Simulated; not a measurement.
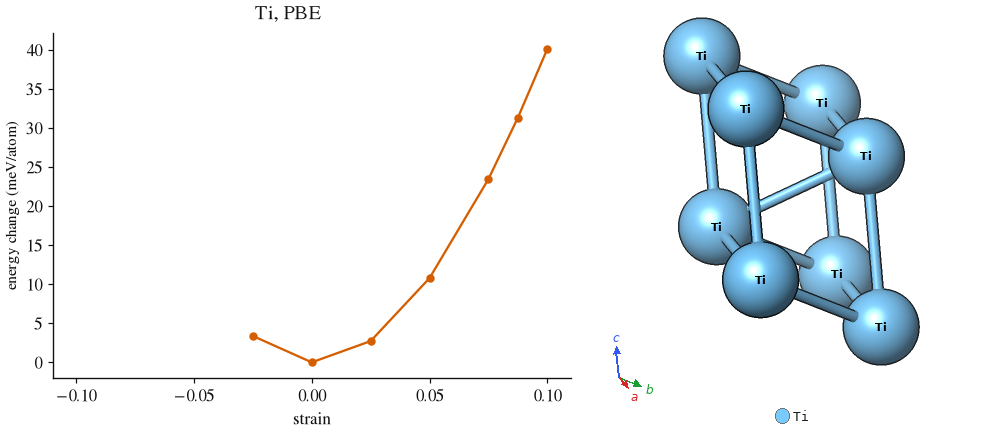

Plotted: energy change against strain for Ti, space group Im-3m (No. 229). The cell is drawn beside the plot.

Starting cell:
```xyz
1
Lattice="-1.6278 1.6278 1.6278 1.6278 -1.6278 1.6278 1.6278 1.6278 -1.6278" Properties=species:S:1:pos:R:3 pbc="T T T"
Ti    0.0000    0.0000    0.0000
```

Method: homogeneous strain of a crystal along one Voigt pattern with engineering shear, fractional coordinates fixed, by plane-wave density functional theory with PAW datasets, free energies less that of the undisturbed cell; scalar-relativistic. Level: PBE, no spin polarisation.

- wave cutoff: 420 eV
- k mesh: 26×26×26
- occupations: Gaussian
- smearing width: 0.15 eV
- k shift: (0, 0, 0) (mesh steps)
- start: relaxed
- strain pattern: (1, 0, 0, 0, 0, 0) (xx yy zz yz xz xy with engineering shear)

The points at strain −0.1000, −0.0750 and −0.0500 are left out of the plot. What values does the calculation give there?

```tsv
strain	energy change (meV/atom)
-0.1000	57.85
-0.0750	31.10
-0.0500	13.50
```

Run times: 10 of the runs behind this (PBE single point) took 3.7 to 12 s of wall time each (median 9 s), on one thread of AMD EPYC 7R13 (Zen 3). Launch command: `dft run input.yaml --threads 1 --pin off --max-ram 2560MiB --backend cpu --events-out ev --progress --plain --runs-dir out`. The hosts were shared, and the program was a development build.
